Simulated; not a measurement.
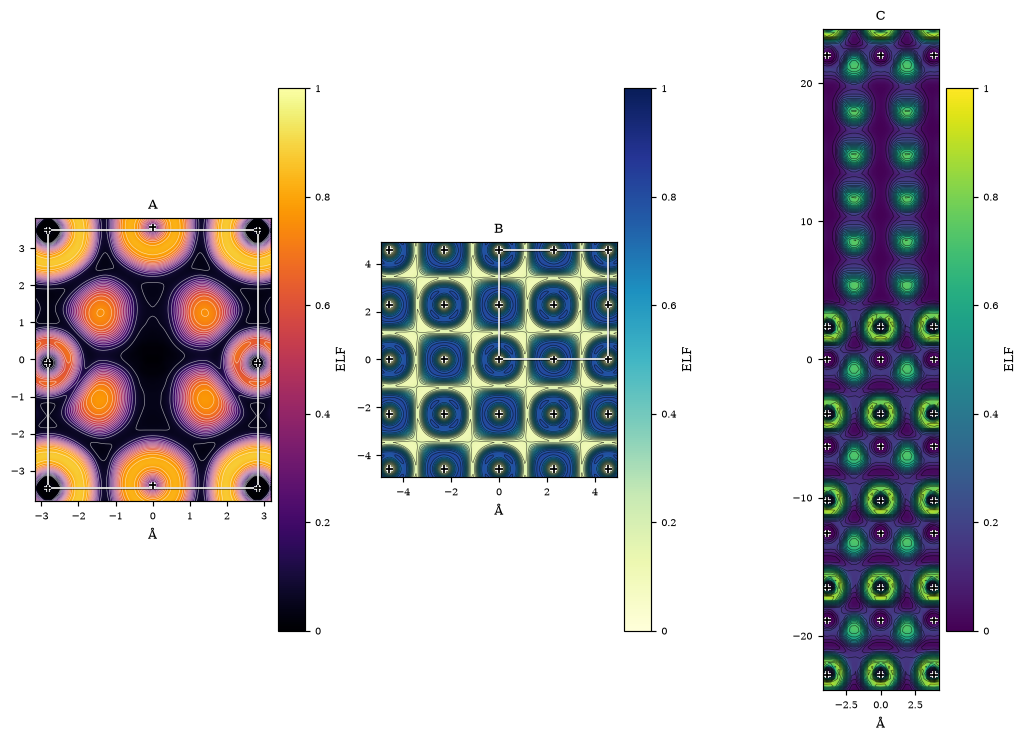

The electron localisation function of 3 systems, each on a plane through atoms (crosses mark nuclei in the plane).

The calculation used DFT, PBE, plane-wave PAW, default files, scalar-relativistic.

System 1: BaTiO$_{3}$, the (100) plane of the conventional cell. Space group R3m; computed pressure about 5 GPa in this cell; computed without spin polarisation.

```
Ba Ti O
1.0
     5.65533    0.00000    0.00000
    -2.82767    4.89766    0.00000
     0.00000    0.00000    6.95320
Ba Ti O
3 3 9
Cartesian
  0.0000 0.0000 0.0000
  2.8277 1.6325 2.3177
  0.0000 3.2651 4.6355
  0.0000 3.2651 1.0615
  0.0000 0.0000 3.3793
  2.8277 1.6325 5.6970
  0.0000 4.8647 0.0818
  0.0000 1.5996 2.3995
  2.8277 3.2321 4.7173
  -1.3853 2.4653 0.0818
  1.4424 4.0979 2.3995
  1.4424 0.8327 4.7173
  1.3852 2.4653 0.0818
  -1.4424 4.0979 2.3995
  4.2130 0.8327 4.7173
```

System 2: ZrN, the (100) plane of the conventional cell. Space group Fm-3m; computed pressure about 4 GPa in this cell; computed without spin polarisation.

```
Zr N
1.0
     4.56847    0.00000    0.00000
     0.00000    4.56847    0.00000
     0.00000    0.00000    4.56847
Zr N
4 4
Direct
  0.00000 0.00000 0.00000
  0.50000 0.50000 0.00000
  0.50000 0.00000 0.50000
  0.00000 0.50000 0.50000
  0.50000 0.00000 0.00000
  0.00000 0.50000 0.00000
  0.00000 0.00000 0.50000
  0.50000 0.50000 0.50000
```

System 3: ZnS, the (010) plane of the conventional cell. Space group R3m.

```cif
data_structure
_symmetry_space_group_name_H-M 'P 1'
_symmetry_Int_Tables_number 1
_cell_length_a 3.8554
_cell_length_b 3.8554
_cell_length_c 47.1905
_cell_angle_alpha 90.000
_cell_angle_beta 90.000
_cell_angle_gamma 120.000
_cell_volume 607.46
loop_
_atom_site_label
_atom_site_type_symbol
_atom_site_fract_x
_atom_site_fract_y
_atom_site_fract_z
_atom_site_occupancy
Zn1 Zn 0.00000 0.00000 0.00005 1
Zn2 Zn 0.66667 0.33333 0.33338 1
Zn3 Zn 0.33333 0.66667 0.66671 1
Zn4 Zn 0.66667 0.33333 0.06666 1
Zn5 Zn 0.33333 0.66667 0.39999 1
Zn6 Zn 0.00000 0.00000 0.73333 1
Zn7 Zn 0.33333 0.66667 0.13328 1
Zn8 Zn 0.00000 0.00000 0.46661 1
Zn9 Zn 0.66667 0.33333 0.79994 1
Zn10 Zn 0.66667 0.33333 0.19998 1
Zn11 Zn 0.33333 0.66667 0.53332 1
Zn12 Zn 0.00000 0.00000 0.86665 1
Zn13 Zn 0.33333 0.66667 0.26668 1
Zn14 Zn 0.00000 0.00000 0.60001 1
Zn15 Zn 0.66667 0.33333 0.93335 1
S1 S 0.00000 0.00000 0.05007 1
S2 S 0.66667 0.33333 0.38340 1
S3 S 0.33333 0.66667 0.71673 1
S4 S 0.66667 0.33333 0.11662 1
S5 S 0.33333 0.66667 0.44995 1
S6 S 0.00000 0.00000 0.78329 1
S7 S 0.33333 0.66667 0.18330 1
S8 S 0.00000 0.00000 0.51664 1
S9 S 0.66667 0.33333 0.84997 1
S10 S 0.66667 0.33333 0.25000 1
S11 S 0.33333 0.66667 0.58334 1
S12 S 0.00000 0.00000 0.91667 1
S13 S 0.33333 0.66667 0.31670 1
S14 S 0.00000 0.00000 0.65003 1
S15 S 0.66667 0.33333 0.98337 1
```

**Match each panel to its system.**

Panel A is system 1, BaTiO$_{3}$: the plane holds Ba, Ti and O. Panel B is system 2, ZrN: the plane holds Zr and N. Zr–N (2.28 Å): the ELF peaks at about 0.80 in the valence shell of N, 0.7 Å from its nucleus, and drops to about 0.15 between the two atoms; no localised pair shows between them. Panel C is system 3, ZnS: the plane holds Zn and S. Zn–S (2.36 Å): the ELF peaks at about 0.90 in the valence shell of S, 0.9 Å from its nucleus, and is about 0.55 at the midpoint.

Cost: 3 timed runs behind this (inputs of 2 to 10 atoms) needed 3.8 to 92 s of wall time each, on 1 to 4 threads of Intel Xeon Platinum 8375C (Ice Lake) or Intel Xeon Platinum 8488C (Sapphire Rapids). Launch command of the longest: `dft run input.yaml --threads 4 --pin off --max-ram 8192MiB --backend cpu --events-out ev --progress --plain --runs-dir out`. The hosts were shared with other jobs. The program was a development build.
